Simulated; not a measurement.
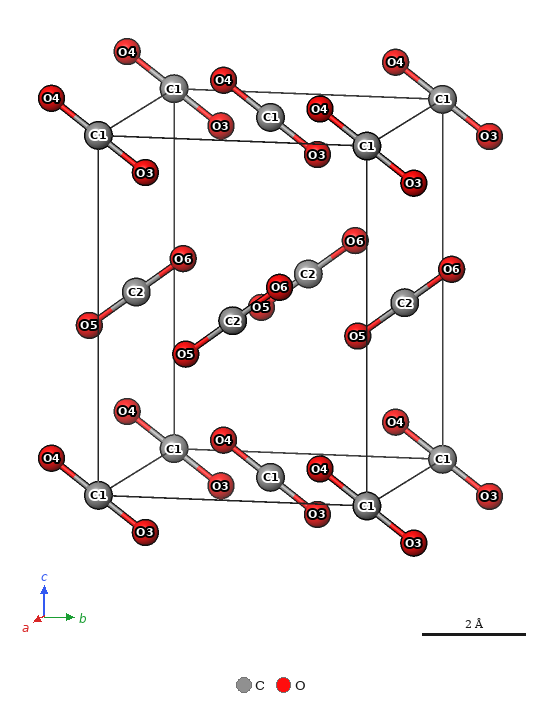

Figure 1. The input geometry (ball-and-stick view of the cell 2 times as large as that of the calculation, set on its symmetry axes, seen slightly off an axis; atoms are numbered from 1 in the order of the input). Near neighbours in the crystal (not all of them lie inside the picture): C has 2 O at 1.17 Å; O has 1 C at 1.17 Å.

Geometry relaxation, with input and output: CO2

The run: geometry relaxation of CO2 (Cmce, 6 atoms in the cell). Method and program: DFT PBE, scalar-relativistic, plane waves, PAW, no spin polarisation.

The structure derives from a Materials Project entry. It belongs to a series of runs on one base structure; here: structure listed in a database for this formula (Cmce, No. 64). Figures and captions count atoms from 1; the log counts them from 0 in places.

**The input**
```yaml
crystal:
  lattice:
    - [2.9915144989, -2.6936695378, 0.0]
    - [2.9915144989, 2.6936695378, 0.0]
    - [0.0, 0.0, 7.0881814172]
  atoms:
    - { symbol: C, position: [0.0, 0.0, 0.0] }
    - { symbol: C, position: [0.5, 0.5, 0.5] }
    - { symbol: O, position: [0.8252307932, 0.1747692068, 0.9020326453] }
    - { symbol: O, position: [0.1747692068, 0.8252307932, 0.0979673547] }
    - { symbol: O, position: [0.6747692068, 0.3252307932, 0.4020326453] }
    - { symbol: O, position: [0.3252307932, 0.6747692068, 0.5979673547] }
basis:
  ecutwfc: 420
kpoints:
  mp_grid: { grid: [6, 6, 4] }
hamiltonian:
  xc: pbe
scf:
  occupations: { method: gaussian, width: 0.02 }
output:
  forces: true
  stress: true
  eigenvalues: true
  write_density: true
  write_potential: true
  elf: true
  volumetric_format: npy
relax:
  adjacent_minimum: "off"
  f_tol: 0.01
  max_steps: 80
  cell: { stress_tol: 0.05 }
```

Hardware: 1 thread of Intel Xeon (Granite Rapids), 192 GiB of memory available, shared host.

Launch command:
```bash
dft run input.yaml --threads 1 --pin off --max-ram 2560MiB --backend cpu --events-out ev --progress --plain --runs-dir out
```

**Output**
```
Engine: dft, x86_64-unknown-linux-gnu
Pseudopotentials: kind: paw
Pseudopotential: C, paw, valence charge 4, recommended cutoff 420 eV (normal), C.paw
Pseudopotential: O, paw, valence charge 6, recommended cutoff 420 eV (normal), O.paw
Functional definition: PBE
  parameter kappa = 0.804
  parameter beta = 0.06672455060314922
  exchange = pbe_x(kappa = kappa, mu = beta*pi^2/3)
  correlation = pbe_c(beta = beta)
Crystal: 6 atoms, lattice volume = 114.235 Å³
Basis set: ecut = 420 eV, 2227 PW (Γ), exchange–correlation on 54×54×96 points (8 copies of the dense FFT grid, shifted against one another)
Bands: 22, of which v1, the nominal top of the filled ones, is band 16 counted from 1 (15 counted from 0)
Symmetry: 8 space group operations
Space group: Cmce (ITA 64), of the structure as read, at distance tolerance 4.9e-5 Å
k-points: 39 of 144
Non-local potential: C, projectors of the file, l = 0: 2, l = 1: 2, l = 2: 1
Non-local potential: O, projectors of the file, l = 0: 2, l = 1: 2, l = 2: 1
PAW form: soft (Blöchl's): semilocal exchange-correlation on the pseudo side does not see the compensation charge
PAW one-centre angular grid: C, 110 points (default); XC on 64 Gauss nodes
PAW one-centre angular grid: O, 110 points (default); XC on 64 Gauss nodes
Initial density: superposition of atomic densities (neutral atoms: chi_scale 0, normalization atom), corrected by the library's trained network
Initial wavefunctions: pseudopotential atomic-orbital guess
Functional: x = pbe(κ = 0.804, μ = 0.2195149727645171), c = pbe(β = 0.06672455060314922)
SCF iter   1: F=—  HF=-2769.839262 eV  |F-HF|=—  |Δ(HF+E_count)|=         —  Δρ=4.83e-3  dr2=1.57e-2  ethr=1.77e-3  ⟨swp⟩=6.2  Hψ=4225  notcnv=0
preconditioner: auto → Resta (q_TF=auto, 2.207 Å⁻¹)  ε∞=2.6  [insulator: Δε(μ)=6.454 eV  Ē_g=15.653 eV  σ=0.020 eV  W_gap=1.00  n_scr=18 (ndim 8)  ℏωp=19.7 eV  f_vac=0.337  D(μ)=0.00/eV (n_scr^D=0)  ε∞_Penn≈2.6]
SCF iter   2: F=—  HF=-2769.837829 eV  |F-HF|=—  |Δ(HF+E_count)|=   1.43e-3  Δρ=2.33e-3  dr2=2.57e-3  ethr=4.91e-5  ⟨swp⟩=2.0  Hψ=1963  notcnv=0  defer=64
SCF iter   3: F=—  HF=-2769.838563 eV  |F-HF|=—  |Δ(HF+E_count)|=   7.34e-4  Δρ=9.75e-4  dr2=7.76e-4  ethr=8.02e-6  ⟨swp⟩=2.0  Hψ=1495  notcnv=0  defer=64
SCF iter   4: F=—  HF=-2769.838550 eV  |F-HF|=—  |Δ(HF+E_count)|=   1.24e-5  Δρ=2.06e-4  dr2=4.20e-5  ethr=2.43e-6  ⟨swp⟩=2.8  Hψ=1496  notcnv=0  defer=64
SCF iter   5: F=—  HF=-2769.838664 eV  |F-HF|=—  |Δ(HF+E_count)|=   1.14e-4  Δρ=5.82e-5  dr2=1.94e-6  ethr=1.31e-7  ⟨swp⟩=2.3  Hψ=1360  notcnv=0  defer=64
SCF iter   6: F=-2769.838668 eV  HF=-2769.838668 eV  |F-HF|=1.29e-8  |Δ(HF+E_count)|=   3.05e-6  Δρ=7.44e-6  dr2=3.61e-8  ethr=3.13e-10  ⟨swp⟩=11.7  Hψ=6495  notcnv=0
SCF 1 converged in 6 iterations: F = -2769.838668 eV  dr2 = 3.61e-8
  greatest PAW one-centre occupation: 0.884 electrons in one spin orbital (limit 2), on the O atom at site 5 (counted from 0), in its partial waves of l = 0
relax step   1: F+E_penalty+E_count = -2769.83866755 eV  Δ(F+E_penalty+E_count) = +0.000e0 eV  max|allowed force component| = 8.449e-4 eV/Å  Δτ_max = 0.0000 Å  P = +0.007 GPa  Ω = 114.235 Å³  (6 SCF iters, dr2 threshold 1.00e-7 eV, accepted)
Initial density: handed on by an earlier stage of this run
Initial wavefunctions: pseudopotential atomic-orbital guess (no wavefunctions were taken with the density)
iter 1 solved again at ethr=5.37e-8 eV; its pass at ethr=3.10e-3 eV (dr2=1.72e-5 eV) is discarded
SCF iter   1: F=—  HF=-2769.838574 eV  |F-HF|=—  |Δ(HF+E_count)|=         —  Δρ=7.85e-6  dr2=4.27e-8  ethr=5.37e-8  ⟨swp⟩=3.5  Hψ=6860  notcnv=0
preconditioner: auto → Resta (q_TF=auto, 2.207 Å⁻¹)  ε∞=2.6  [insulator: Δε(μ)=6.477 eV  Ē_g=15.662 eV  σ=0.020 eV  W_gap=1.00  n_scr=18 (ndim 8)  ℏωp=19.7 eV  f_vac=0.329  D(μ)=0.00/eV (n_scr^D=0)  ε∞_Penn≈2.6]
SCF iter   2: F=—  HF=-2769.838668 eV  |F-HF|=—  |Δ(HF+E_count)|=   9.38e-5  Δρ=3.21e-6  dr2=8.36e-9  ethr=1.33e-10  ⟨swp⟩=2.3  Hψ=1506  notcnv=0
SCF iter   3: F=—  HF=-2769.838668 eV  |F-HF|=—  |Δ(HF+E_count)|=   8.79e-9  Δρ=1.56e-6  dr2=2.32e-9  ethr=2.61e-11  ⟨swp⟩=2.1  Hψ=1262  notcnv=0
SCF iter   4: F=—  HF=-2769.838668 eV  |F-HF|=—  |Δ(HF+E_count)|=   2.63e-9  Δρ=4.24e-7  dr2=2.56e-10  ethr=7.26e-12  ⟨swp⟩=2.8  Hψ=1696  notcnv=0
SCF iter   5: F=-2769.838668 eV  HF=-2769.838668 eV  |F-HF|=1.64e-11  |Δ(HF+E_count)|=  3.27e-10  Δρ=1.35e-7  dr2=1.65e-11  ethr=1.00e-12  ⟨swp⟩=6.2  Hψ=3899  notcnv=0
SCF 2 converged in 5 iterations: F = -2769.838668 eV  dr2 = 1.65e-11
relax step   2: F+E_penalty+E_count = -2769.83866756 eV  Δ(F+E_penalty+E_count) = -9.657e-9 eV  max|allowed force component| = 6.864e-4 eV/Å  Δτ_max = 0.0000 Å  P = +0.006 GPa  Ω = 114.235 Å³  stress off target by 4.37e-2 GPa  SCF on the basis re-selected at this cell (its energy is not comparable with the rows above)  (5 SCF iters)
```

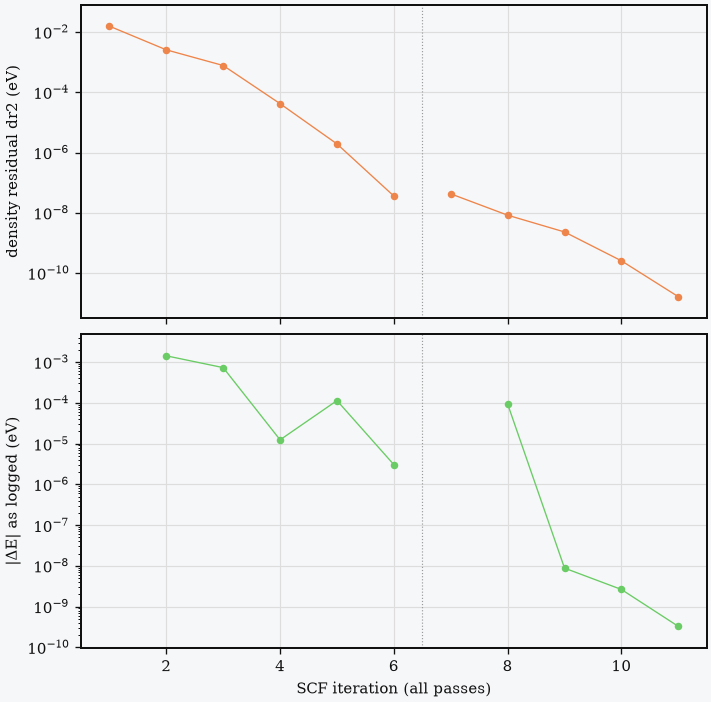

Figure 2. Convergence of the self-consistent field: density residual dr2 and size of the energy change against the SCF iteration. The dotted lines part the SCF passes of the relaxation: geometry steps, rejected trials and re-solves on a re-selected basis. The passes take 6 and 5 iterations.

```
basis re-selected at this cell: Δ(F+E_penalty+E_count) = -9.657e-9 eV, ΔP = -0.001 GPa vs the last step (what re-selecting the basis moved, of the pressure what is left beyond the Pulay correction that the steps carried, after the strain that the cell walked since its last selection, with what the two solves' SCF thresholds leave and, on support functions, any second-order correction that the steps lacked; it is no measure of the basis error at this ecutwfc). This SCF's stress stands 4.37e-2 GPa from its target on what of the cell is left free (relax.cell.stress_tol is 5.00e-2 GPa) and its largest allowed force component is 6.86e-4 eV/Å (relax.f_tol is 1.00e-2 eV/Å): within both
SCF converged after 5 iterations
Free energy (F): -2769.838668 eV
Harris-Foulkes:  -2769.838668 eV  (|F-HF|=1.64e-11)
Internal energy: -2769.838668 eV  (E = F + TS)
E sigma→0 (E₀):  -2769.838668 eV
Fermi energy:    -0.404580 eV
--- Per-component energies (eV) ---
  E_band       = -344.498609
  E_kinetic    = 869.261751
  E_local      = -2711.745996  (includes V_loc(G=0)·N_el)
  E_nonlocal   = 249.811291
  E_hartree    = 944.464962
  E_xc         = -382.569477
  E_vxc        = -483.442824  (∫ρ·V_xc dr)
  E_paw        = -831.526721  (= ΣΔE_a)
  E_vpaw       = -157.322557  (= ΣTr[D̂ρ^β])
  E_aug_tail   = 0.009762  (compensation charges beyond the density's cutoff)
  E_ewald      = -907.544240
  E_smearing   = -0.000000  (= −TS)
  E_closure    = 0.000000  (closes the sum)
  Σ components = -2769.838668   (vs F -2769.838668, Δ=0.00e0)
--- Forces (eV/Å), atoms counted from 1 ---
  atom   1  C      0.00000000     0.00000000     0.00000000
  atom   2  C      0.00000000    -0.00000000    -0.00000000
  atom   3  O      0.00000000     0.00022388    -0.00068644
  atom   4  O     -0.00000000    -0.00022388     0.00068644
  atom   5  O     -0.00000000    -0.00022388    -0.00068644
  atom   6  O      0.00000000     0.00022388     0.00068644
  max |Σ_I F_I| component: 3.47e-18 eV/Å
--- Stress (GPa, compression-positive) ---
        0.043695       0.000000      -0.000000
        0.000000       0.006347       0.000000
       -0.000000       0.000000      -0.030795
  P = ⅓ Tr σ = 0.0064 GPa (0.064 kbar)
--- Band table (eV; the first three rows and the last of 39) ---
  k-point 0: bands = ["-24.0059", "-23.9506", "-22.9574", "-22.9382", "-8.7471", "-8.7344", "-7.9612", "-7.5544", "-7.2548", "-7.2500", "-7.2248", "-7.2113", "-4.1676", "-4.1053", "-3.9906", "-3.8939", "2.8341", "4.1029", "4.4744", "4.5167", "4.9741", "5.4807"]
  k-point 1: bands = ["-23.9980", "-23.9590", "-22.9543", "-22.9408", "-8.7592", "-8.7546", "-7.8543", "-7.5350", "-7.2992", "-7.2842", "-7.2447", "-7.2172", "-4.1423", "-4.0725", "-4.0170", "-3.9223", "3.0776", "4.1592", "4.4505", "4.5491", "4.7701", "4.9045"]
  k-point 2: bands = ["-23.9787", "-23.9787", "-22.9473", "-22.9473", "-8.7717", "-8.7717", "-7.6309", "-7.6309", "-7.3452", "-7.3452", "-7.2309", "-7.2309", "-4.0797", "-4.0797", "-3.9950", "-3.9950", "3.7709", "3.7709", "4.3002", "4.3002", "4.7268", "4.7268"]
  k-point 38: bands = ["-23.9159", "-23.9159", "-22.9784", "-22.9784", "-8.8556", "-8.8556", "-7.7800", "-7.7800", "-7.5946", "-7.5946", "-7.4649", "-7.4649", "-3.9543", "-3.9543", "-3.7685", "-3.7685", "4.7867", "4.7867", "5.0841", "5.0841", "6.9564", "6.9564"]
--- Relaxed structure (1 steps of the walk, 1 accepted, 1 SCFs on fresh bases) ---
  F+E_penalty+E_count = -2769.83866756 eV   max|allowed force component| = 6.864e-4 eV/Å   (the final SCF, on the basis selected at the relaxed cell)
  cell:  # Å, volume = 114.2353 Å³
    - [2.9915144989, -2.6936695378, 0.0]
    - [2.9915144989, 2.6936695378, 0.0]
    - [0.0, 0.0, 7.0881814172]
  atoms:
    - { symbol: C, position: [0.0, 0.0, 0.0] }
    - { symbol: C, position: [0.49999999999999994, 0.49999999999999994, 0.5] }
    - { symbol: O, position: [0.8252307932, 0.1747692067999999, 0.9020326453] }
    - { symbol: O, position: [0.1747692067999999, 0.8252307932, 0.0979673547] }
    - { symbol: O, position: [0.6747692067999999, 0.3252307931999999, 0.4020326453] }
    - { symbol: O, position: [0.3252307931999999, 0.6747692067999999, 0.5979673547] }
```

**Trajectory as extended XYZ (Å, eV, eV/Å), 2 frames, from step=1 to step=2**
```
6
Lattice="2.9915 -2.6937 0.0000 2.9915 2.6937 0.0000 0.0000 0.0000 7.0882" Properties=species:S:1:pos:R:3:forces:R:3 step=1 energy=-2769.83867 pressure_GPa=0.01
C     0.0000    0.0000    0.0000    0.0000   0.0000   0.0000
C     2.9915    0.0000    3.5441    0.0000   0.0000   0.0000
O     2.9915   -1.7521    6.3938    0.0000   0.0004  -0.0008
O     2.9915    1.7521    0.6944    0.0000  -0.0004   0.0008
O     2.9915   -0.9415    2.8497    0.0000  -0.0004  -0.0008
O     2.9915    0.9415    4.2385    0.0000   0.0004   0.0008
6
Lattice="2.9915 -2.6937 0.0000 2.9915 2.6937 0.0000 0.0000 0.0000 7.0882" Properties=species:S:1:pos:R:3:forces:R:3 step=2 energy=-2769.83867 pressure_GPa=0.01
C     0.0000    0.0000    0.0000    0.0000   0.0000   0.0000
C     2.9915    0.0000    3.5441    0.0000   0.0000   0.0000
O     2.9915   -1.7521    6.3938    0.0000   0.0002  -0.0007
O     2.9915    1.7521    0.6944    0.0000  -0.0002   0.0007
O     2.9915   -0.9415    2.8497    0.0000  -0.0002  -0.0007
O     2.9915    0.9415    4.2385    0.0000   0.0002   0.0007
```

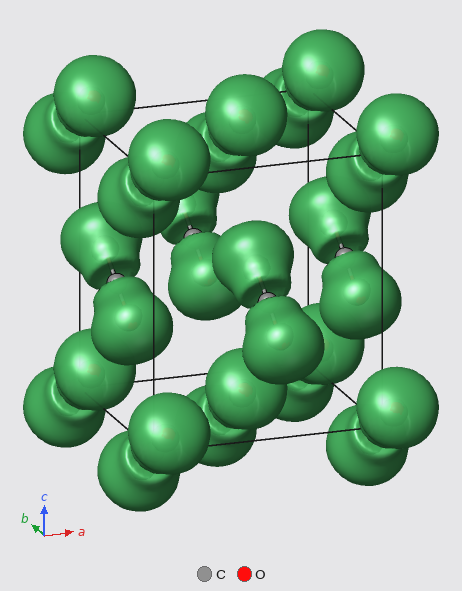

Figure 3. Isosurface of the electron localisation function at 0.65 (green), seen at an oblique angle. Core shells and regions of very low density are left out. Sticks mark near contacts. The outline is the cell set on symmetry axes. Along the contacts the grid gives the following. C–O (1.17 Å): the ELF peaks at about 0.80 between the atoms (inside overlapping PAW spheres, so only a guide) (a multiple bond by its length, whose ELF region spreads away from the axis). In a PAW calculation such maps are meaningful between the atoms, not at the nuclei.

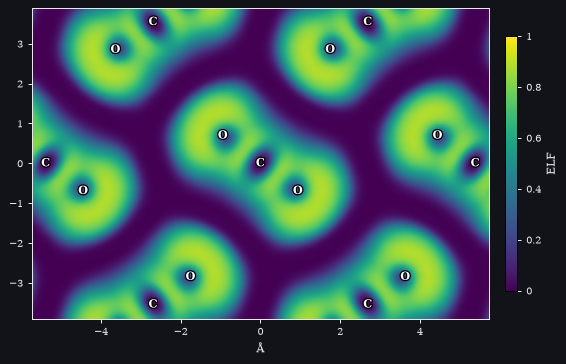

Figure 4. Electron localisation function on the (100) plane of the conventional cell. The section cuts through C and O sites. C–O (1.17 Å): the ELF peaks at about 0.80 between the atoms (inside overlapping PAW spheres, so only a guide) (a double or triple bond).

**Key numbers**

- outcome: converged
- space group (tolerance 0.01 Å): Cmce (64)
- electrons treated: 32
- free energy: −2769.8387 eV
- Fermi energy: −0.405 eV
- gap on the k-point mesh: 6.48 eV
- pressure: 0.01 GPa
- final volume: 114.24 Å³
- largest force (length of the vector) at the end: 0.001 eV/Å
- final cell: a = 4.026 Å, b = 4.026 Å, c = 7.088 Å, α = 90.00°, β = 90.00°, γ = 84.00°
- wall time: 6 s
- peak memory: 0.44 GiB
